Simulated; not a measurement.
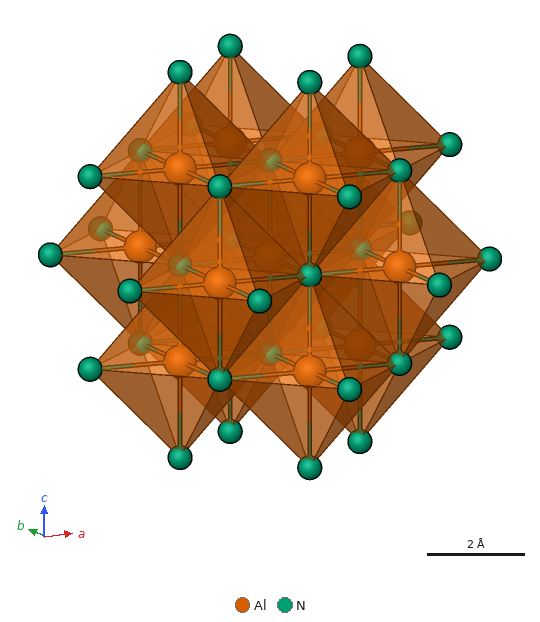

Figure 1. The input geometry (polyhedral view of the cell 4 times as large as that of the calculation, set on its symmetry axes, seen slightly off an axis; polyhedra are completed across the faces of the cell).

Geometry relaxation of AlN

AlN (2 atoms in the cell), computed with DFT PBE, scalar-relativistic, plane waves, PAW, no spin polarisation.

The structure derives from a Materials Project entry.

## Log
```
Engine: dft, x86_64-unknown-linux-gnu
Pseudopotentials: kind: paw
Pseudopotential: Al, paw, valence charge 3, recommended cutoff 420 eV (normal), Al.paw
Pseudopotential: N, paw, valence charge 5, recommended cutoff 420 eV (normal), N.paw
Functional definition: PBE
  parameter kappa = 0.804
  parameter beta = 0.06672455060314922
  exchange = pbe_x(kappa = kappa, mu = beta*pi^2/3)
  correlation = pbe_c(beta = beta)
Crystal: 2 atoms, lattice volume = 16.843 Å³
Basis set: ecut = 420 eV, 331 PW (Γ), exchange–correlation on 40×40×40 points (8 copies of the dense FFT grid, shifted against one another)
Bands: 8, of which v1, the nominal top of the filled ones, is band 4 counted from 1 (3 counted from 0)
Symmetry: 48 space group operations
Space group: Fm-3m (ITA 225), of the structure as read, at distance tolerance 2.6e-5 Å
k-points: 47 of 1000
Non-local potential: Al, projectors of the file, l = 0: 2, l = 1: 2, l = 2: 1
Non-local potential: N, projectors of the file, l = 0: 2, l = 1: 2, l = 2: 1
PAW form: soft (Blöchl's): semilocal exchange-correlation on the pseudo side does not see the compensation charge
PAW one-centre angular grid: Al, 110 points (default); XC on 64 Gauss nodes
PAW one-centre angular grid: N, 110 points (default); XC on 64 Gauss nodes
Initial density: superposition of atomic densities (neutral atoms: chi_scale 0, normalization atom), corrected by the library's trained network
Initial wavefunctions: pseudopotential atomic-orbital guess
Functional: x = pbe(κ = 0.804, μ = 0.2195149727645171), c = pbe(β = 0.06672455060314922)
SCF iter   1: F=—  HF=-923.916598 eV  |F-HF|=—  |Δ(HF+E_count)|=         —  Δρ=1.24e-3  dr2=6.26e-5  ethr=1.77e-3  ⟨swp⟩=4.7  Hψ=2602  notcnv=0
preconditioner: auto → none  [insulator: Δε(μ)=4.445 eV  Ē_g=16.588 eV  σ=0.020 eV  W_gap=1.00  n_scr=0 (ndim 8)  ℏωp=25.6 eV  f_vac=0.000  D(μ)=0.00/eV (n_scr^D=0)  ε∞_Penn≈3.4]
SCF iter   2: F=—  HF=-923.916684 eV  |F-HF|=—  |Δ(HF+E_count)|=   8.66e-5  Δρ=6.33e-4  dr2=1.62e-5  ethr=7.83e-7  ⟨swp⟩=2.0  Hψ=1013  notcnv=0
SCF iter   3: F=—  HF=-923.916739 eV  |F-HF|=—  |Δ(HF+E_count)|=   5.45e-5  Δρ=1.01e-4  dr2=1.47e-6  ethr=2.02e-7  ⟨swp⟩=2.6  Hψ=591  notcnv=0
SCF iter   4: F=—  HF=-923.916738 eV  |F-HF|=—  |Δ(HF+E_count)|=   2.81e-7  Δρ=3.31e-5  dr2=1.25e-7  ethr=1.84e-8  ⟨swp⟩=2.1  Hψ=534  notcnv=0
iter 5 did not close the SCF: its close was put off for the readings that it lacked (scf_convergence_deferred on its scf_iter line)
SCF iter   5: F=-923.916738 eV  HF=-923.916738 eV  |F-HF|=4.99e-9  |Δ(HF+E_count)|=   3.14e-8  Δρ=1.31e-5  dr2=1.37e-8  ethr=1.56e-9  ⟨swp⟩=2.0  Hψ=514  notcnv=0
SCF iter   6: F=-923.916738 eV  HF=-923.916738 eV  |F-HF|=1.16e-11  |Δ(HF+E_count)|=  3.13e-10  Δρ=5.89e-7  dr2=2.99e-11  ethr=1.71e-10  ⟨swp⟩=4.3  Hψ=1690  notcnv=0
SCF 1 converged in 6 iterations: F = -923.916738 eV  dr2 = 2.99e-11
  greatest PAW one-centre occupation: 0.784 electrons in one spin orbital (limit 2), on the N atom at site 1 (counted from 0), in its partial waves of l = 0
relax step   1: F+E_penalty+E_count = -923.91673834 eV  Δ(F+E_penalty+E_count) = +0.000e0 eV  max|allowed force component| = 2.564e-30 eV/Å  Δτ_max = 0.0000 Å  P = +0.282 GPa  Ω = 16.843 Å³  (6 SCF iters, dr2 threshold 1.00e-7 eV, accepted)
Crystal: 2 atoms, lattice volume = 16.852 Å³
Initial density: handed on by an earlier stage of this run
Initial wavefunctions: those handed on with the density
iter 1 solved again at ethr=2.94e-8 eV; its pass at ethr=3.10e-3 eV (dr2=2.35e-6 eV) is discarded
SCF iter   1: F=—  HF=-923.916715 eV  |F-HF|=—  |Δ(HF+E_count)|=         —  Δρ=1.16e-4  dr2=2.37e-6  ethr=2.94e-8  ⟨swp⟩=1.0  Hψ=2861  notcnv=0
preconditioner: auto → none  [insulator: Δε(μ)=4.439 eV  Ē_g=16.582 eV  σ=0.020 eV  W_gap=1.00  n_scr=0 (ndim 8)  ℏωp=25.6 eV  f_vac=0.000  D(μ)=0.00/eV (n_scr^D=0)  ε∞_Penn≈3.4]
SCF iter   2: F=—  HF=-923.916720 eV  |F-HF|=—  |Δ(HF+E_count)|=   5.27e-6  Δρ=4.64e-5  dr2=2.25e-7  ethr=2.94e-8  ⟨swp⟩=2.1  Hψ=537  notcnv=0
SCF iter   3: F=-923.916720 eV  HF=-923.916720 eV  |F-HF|=6.96e-9  |Δ(HF+E_count)|=   7.91e-8  Δρ=1.11e-5  dr2=1.05e-8  ethr=2.49e-9  ⟨swp⟩=8.0  Hψ=2158  notcnv=0
SCF 2 converged in 3 iterations: F = -923.916720 eV  dr2 = 1.05e-8
relax step   2: F+E_penalty+E_count = -923.91672028 eV  Δ(F+E_penalty+E_count) = +1.806e-5 eV  max|allowed force component| = 3.698e-31 eV/Å  Δτ_max = 0.0000 Å  P = +0.147 GPa  Ω = 16.852 Å³  energy of the carried Pulay correction = -2.993e-5 eV  (3 SCF iters, dr2 threshold 1.99e-7 eV, accepted)
Crystal: 2 atoms, lattice volume = 16.861 Å³
iter 1 solved again at ethr=3.57e-8 eV; its pass at ethr=3.10e-3 eV (dr2=2.85e-6 eV) is discarded
SCF iter   1: F=—  HF=-923.916687 eV  |F-HF|=—  |Δ(HF+E_count)|=         —  Δρ=1.26e-4  dr2=2.87e-6  ethr=3.57e-8  ⟨swp⟩=1.0  Hψ=2864  notcnv=0
preconditioner: auto → none  [insulator: Δε(μ)=4.434 eV  Ē_g=16.575 eV  σ=0.020 eV  W_gap=1.00  n_scr=0 (ndim 8)  ℏωp=25.6 eV  f_vac=0.000  D(μ)=0.00/eV (n_scr^D=0)  ε∞_Penn≈3.4]
SCF iter   2: F=—  HF=-923.916692 eV  |F-HF|=—  |Δ(HF+E_count)|=   4.97e-6  Δρ=5.38e-5  dr2=2.77e-7  ethr=3.57e-8  ⟨swp⟩=2.2  Hψ=537  notcnv=0
SCF iter   3: F=-923.916692 eV  HF=-923.916692 eV  |F-HF|=1.20e-8  |Δ(HF+E_count)|=   9.93e-8  Δρ=1.50e-5  dr2=2.03e-8  ethr=6.71e-10  ⟨swp⟩=8.2  Hψ=2348  notcnv=0
SCF 3 converged in 3 iterations: F = -923.916692 eV  dr2 = 2.03e-8
relax step   3: F+E_penalty+E_count = -923.91669225 eV  Δ(F+E_penalty+E_count) = +2.803e-5 eV  max|allowed force component| = 5.588e-31 eV/Å  Δτ_max = 0.0000 Å  P = -0.000 GPa  Ω = 16.861 Å³  energy of the carried Pulay correction = -6.229e-5 eV  (3 SCF iters, dr2 threshold 5.37e-8 eV, accepted)
Initial wavefunctions: pseudopotential atomic-orbital guess (no wavefunctions were taken with the density)
iter 1 solved again at ethr=1.57e-8 eV; its pass at ethr=3.10e-3 eV (dr2=1.25e-6 eV) is discarded
SCF iter   1: F=—  HF=-923.916701 eV  |F-HF|=—  |Δ(HF+E_count)|=         —  Δρ=1.44e-5  dr2=2.15e-8  ethr=1.57e-8  ⟨swp⟩=3.4  Hψ=3800  notcnv=0
preconditioner: auto → none  [insulator: Δε(μ)=4.435 eV  Ē_g=16.576 eV  σ=0.020 eV  W_gap=1.00  n_scr=0 (ndim 8)  ℏωp=25.6 eV  f_vac=0.000  D(μ)=0.00/eV (n_scr^D=0)  ε∞_Penn≈3.4]
SCF iter   2: F=—  HF=-923.916706 eV  |F-HF|=—  |Δ(HF+E_count)|=   5.83e-6  Δρ=9.98e-6  dr2=6.83e-9  ethr=2.69e-10  ⟨swp⟩=2.0  Hψ=564  notcnv=0
SCF iter   3: F=—  HF=-923.916706 eV  |F-HF|=—  |Δ(HF+E_count)|=  9.77e-10  Δρ=7.65e-6  dr2=9.32e-9  ethr=8.53e-11  ⟨swp⟩=2.0  Hψ=542  notcnv=0
SCF iter   4: F=—  HF=-923.916706 eV  |F-HF|=—  |Δ(HF+E_count)|=   2.90e-9  Δρ=9.48e-7  dr2=1.22e-10  ethr=8.53e-11  ⟨swp⟩=2.5  Hψ=534  notcnv=0
SCF iter   5: F=-923.916706 eV  HF=-923.916706 eV  |F-HF|=1.14e-12  |Δ(HF+E_count)|=  3.74e-11  Δρ=1.15e-7  dr2=6.27e-13  ethr=1.00e-12  ⟨swp⟩=3.4  Hψ=1539  notcnv=0
SCF 4 converged in 5 iterations: F = -923.916706 eV  dr2 = 6.27e-13
relax step   4: F+E_penalty+E_count = -923.91670646 eV  Δ(F+E_penalty+E_count) = -1.421e-5 eV  max|allowed force component| = 4.930e-31 eV/Å  Δτ_max = 0.0000 Å  P = +0.004 GPa  Ω = 16.861 Å³  stress off target by 4.05e-3 GPa  SCF on the basis re-selected at this cell (its energy is not comparable with the rows above)  (5 SCF iters)
```

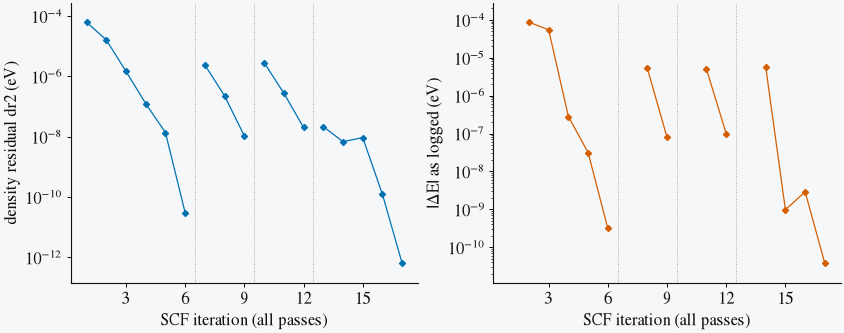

Figure 2. Convergence of the self-consistent field: density residual dr2 and size of the energy change against the SCF iteration. The dotted lines part the SCF passes of the relaxation: geometry steps, rejected trials and re-solves on a re-selected basis. The passes take 6, 3, 3 and 5 iterations.

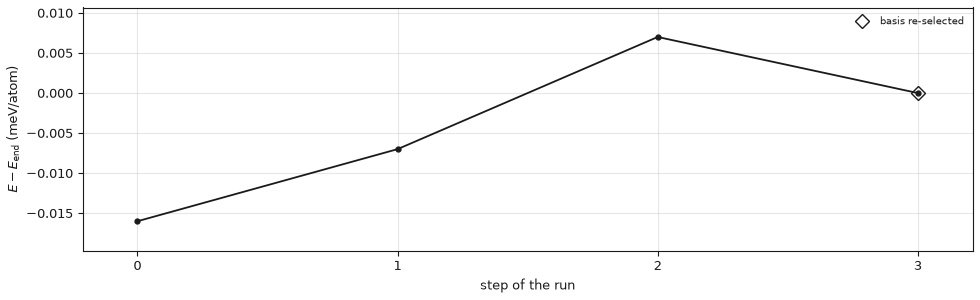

Figure 3. Progress of the relaxation, step by step (the first geometry is step 0 here and step 1 in the log). No atom moves by more than 0.005 Å relative to the cell. After 2 geometry steps the energy has risen by next to nothing (0.0 meV per atom). All forces vanish by symmetry, so only the cell relaxes. Pressure: 0.28 GPa at the start and 0.00 GPa at the end. A last SCF at the same geometry on a re-selected plane-wave basis shifts the energy by next to nothing (0.0 meV per atom).

```
basis re-selected at this cell: Δ(F+E_penalty+E_count) = -1.421e-5 eV, ΔP = +0.004 GPa vs the last step (what re-selecting the basis moved, of the pressure what is left beyond the Pulay correction that the steps carried, after the strain that the cell walked since its last selection, with what the two solves' SCF thresholds leave and, on support functions, any second-order correction that the steps lacked; it is no measure of the basis error at this ecutwfc). This SCF's stress stands 4.05e-3 GPa from its target on what of the cell is left free (relax.cell.stress_tol is 5.00e-2 GPa) and its largest allowed force component is 4.93e-31 eV/Å (relax.f_tol is 5.00e-3 eV/Å): within both
SCF converged after 5 iterations
Free energy (F): -923.916706 eV
Harris-Foulkes:  -923.916706 eV  (|F-HF|=1.14e-12)
Internal energy: -923.916706 eV  (E = F + TS)
E sigma→0 (E₀):  -923.916706 eV
Fermi energy:    13.161683 eV
--- Per-component energies (eV) ---
  E_band       = 37.190634
  E_kinetic    = 162.008886
  E_local      = -171.176690  (includes V_loc(G=0)·N_el)
  E_nonlocal   = 54.097249
  E_hartree    = 62.331806
  E_xc         = -102.919739
  E_vxc        = -109.561235  (∫ρ·V_xc dr)
  E_paw        = -594.708530  (= ΣΔE_a)
  E_vpaw       = -22.841290  (= ΣTr[D̂ρ^β])
  E_aug_tail   = 0.000098  (compensation charges beyond the density's cutoff)
  E_ewald      = -333.549785
  E_smearing   = -0.000000  (= −TS)
  E_closure    = 0.000000  (closes the sum)
  Σ components = -923.916706   (vs F -923.916706, Δ=0.00e0)
--- Forces (eV/Å), atoms counted from 1 ---
  atom   1  Al     0.00000000    -0.00000000    -0.00000000
  atom   2  N     -0.00000000    -0.00000000     0.00000000
  max |Σ_I F_I| component: 3.94e-31 eV/Å
--- Stress (GPa, compression-positive) ---
        0.004052      -0.000000       0.000000
        0.000000       0.004052       0.000000
       -0.000000      -0.000000       0.004052
  P = ⅓ Tr σ = 0.0041 GPa (0.041 kbar)
--- Band table (eV; the first three rows and the last of 47) ---
  k-point 0: bands = ["-6.4126", "10.9439", "10.9439", "10.9439", "16.3243", "22.9877", "22.9877", "22.9877"]
  k-point 1: bands = ["-6.2117", "9.9259", "10.8254", "10.8254", "16.9665", "22.1057", "23.2783", "23.2783"]
  k-point 2: bands = ["-5.6277", "7.8086", "10.5380", "10.5380", "17.6634", "21.5756", "23.4382", "23.4382"]
  k-point 46: bands = ["-2.1547", "4.7822", "6.0285", "7.1819", "18.3498", "20.1483", "22.7500", "23.5556"]
--- Relaxed structure (3 steps of the walk, 3 accepted, 1 SCFs on fresh bases) ---
  F+E_penalty+E_count = -923.91670646 eV   max|allowed force component| = 4.930e-31 eV/Å   (the final SCF, on the basis selected at the relaxed cell)
  cell:  # Å, volume = 16.8613 Å³
    - [3.0253771445317564e-34, 2.0352630580650435, 2.0352630580650435]
    - [2.0352630580650435, 2.2292252643918218e-35, 2.0352630580650435]
    - [2.0352630580650435, 2.0352630580650435, -6.369215041119487e-35]
  atoms:
    - { symbol: Al, position: [0.5, 0.5, 0.5] }
    - { symbol: N, position: [-8.87462938574814e-36, 3.697762244062655e-36, 5.6699021075618086e-36] }
```

## Trajectory as extended XYZ (Å, eV, eV/Å), 4 frames, from step=1 to step=4
```
2
Lattice="0.0000 2.0345 2.0345 2.0345 0.0000 2.0345 2.0345 2.0345 0.0000" Properties=species:S:1:pos:R:3:forces:R:3 step=1 energy=-923.91674 pressure_GPa=0.28
Al    2.0345    2.0345    2.0345    0.0000   0.0000   0.0000
N     0.0000    0.0000    0.0000    0.0000   0.0000   0.0000
2
Lattice="0.0000 2.0349 2.0349 2.0349 0.0000 2.0349 2.0349 2.0349 0.0000" Properties=species:S:1:pos:R:3:forces:R:3 step=2 energy=-923.91672 pressure_GPa=0.15
Al    2.0349    2.0349    2.0349    0.0000   0.0000   0.0000
N     0.0000    0.0000    0.0000    0.0000   0.0000   0.0000
2
Lattice="0.0000 2.0353 2.0353 2.0353 0.0000 2.0353 2.0353 2.0353 0.0000" Properties=species:S:1:pos:R:3:forces:R:3 step=3 energy=-923.91669 pressure_GPa=-0.00
Al    2.0353    2.0353    2.0353    0.0000   0.0000   0.0000
N     0.0000    0.0000    0.0000    0.0000   0.0000   0.0000
2
Lattice="0.0000 2.0353 2.0353 2.0353 0.0000 2.0353 2.0353 2.0353 0.0000" Properties=species:S:1:pos:R:3:forces:R:3 step=4 energy=-923.91671 pressure_GPa=0.00
Al    2.0353    2.0353    2.0353    0.0000   0.0000   0.0000
N     0.0000    0.0000    0.0000    0.0000   0.0000   0.0000
```

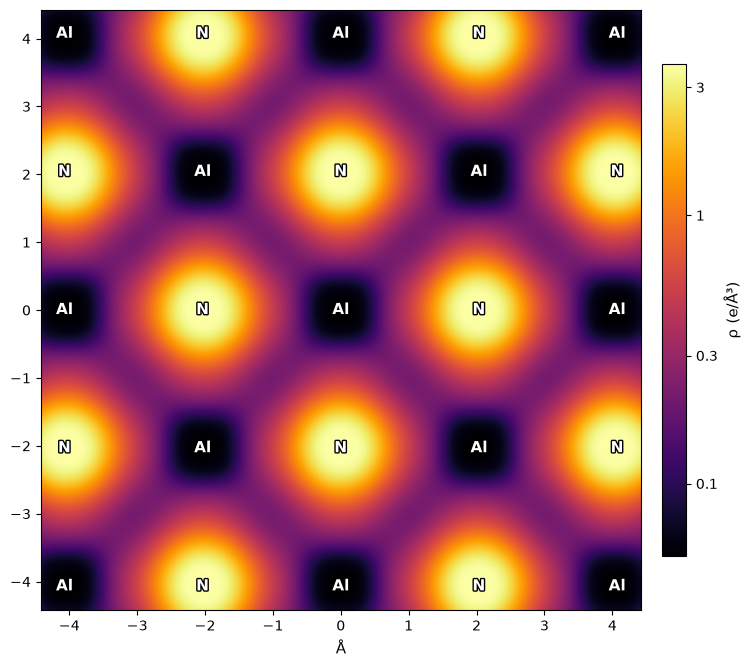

Figure 4. Valence pseudo-density on the (001) plane of the conventional cell. The plane passes through Al and N nuclei. Al–N (2.04 Å): the density is about 0.51 e/Å³ at the midpoint. Away from the nuclei the density in this plane falls to 0.2 e/Å³ at its lowest. The fields are those of the smooth PAW valence density.

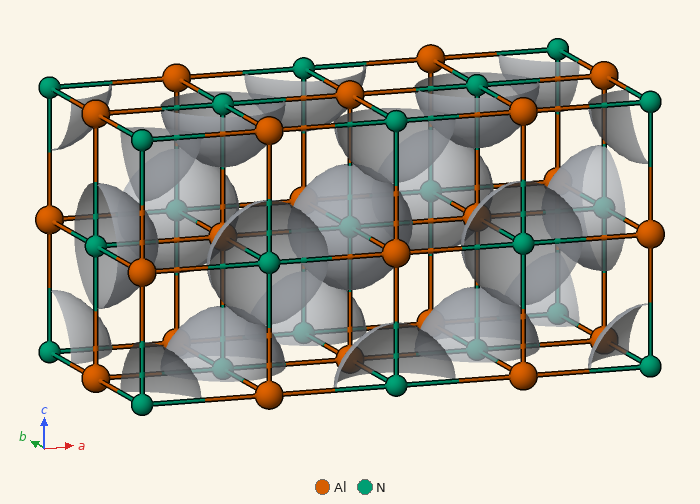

Figure 5. Isosurface of the valence electron density at 0.6 e/Å³ (grey), seen slightly off an axis. Sticks mark near contacts. The outline is the cell set on symmetry axes. At this value the density breaks into separate islands; it holds about 55 % of the electrons treated as valence. It is pinched off along the Al–N (2.04 Å) contacts. On the grid the lowest density along these lines, outside the cores, is 0.43 e/Å³ (Al–N, 2.04 Å).

This output came from the following input.

## The input
```yaml
crystal:
  lattice:
    - [0.0, 2.034518, 2.034518]
    - [2.034518, 0.0, 2.034518]
    - [2.034518, 2.034518, 0.0]
  atoms:
    - { symbol: Al, position: [0.5, 0.5, 0.5] }
    - { symbol: "N", position: [0.0, 0.0, 0.0] }
basis:
  ecutwfc: 420
kpoints:
  mp_grid: { grid: [10, 10, 10] }
hamiltonian:
  xc: pbe
scf:
  occupations: { method: gaussian, width: 0.02 }
output:
  forces: true
  stress: true
  eigenvalues: true
  write_density: true
  write_potential: true
  elf: true
  volumetric_format: npy
relax:
  adjacent_minimum: "off"
  f_tol: 0.005
  max_steps: 80
  cell: { stress_tol: 0.05 }
```

Launch command:
```bash
dft run input.yaml --threads 1 --pin off --max-ram 2560MiB --backend cpu --events-out ev --progress --plain --runs-dir out
```

## Key numbers

| quantity | value |
| --- | --- |
| outcome | converged |
| space group (tolerance 0.01 Å) | Fm-3m (225) |
| electrons treated | 8 |
| free energy | −923.9167 eV |
| Fermi energy | 13.162 eV |
| gap on the k-point mesh | 4.44 eV |
| pressure | 0.00 GPa |
| final volume | 16.86 Å³ |
| largest force (length of the vector) at the end | under 0.001 eV/Å |
| final cell | a = 2.878 Å, b = 2.878 Å, c = 2.878 Å, α = 60.00°, β = 60.00°, γ = 60.00° |
| hardware | 1 thread of AMD EPYC (Zen 3), 189 GiB of memory available, shared host |
| wall time | 8.1 s |
| peak memory | 0.3 GiB |
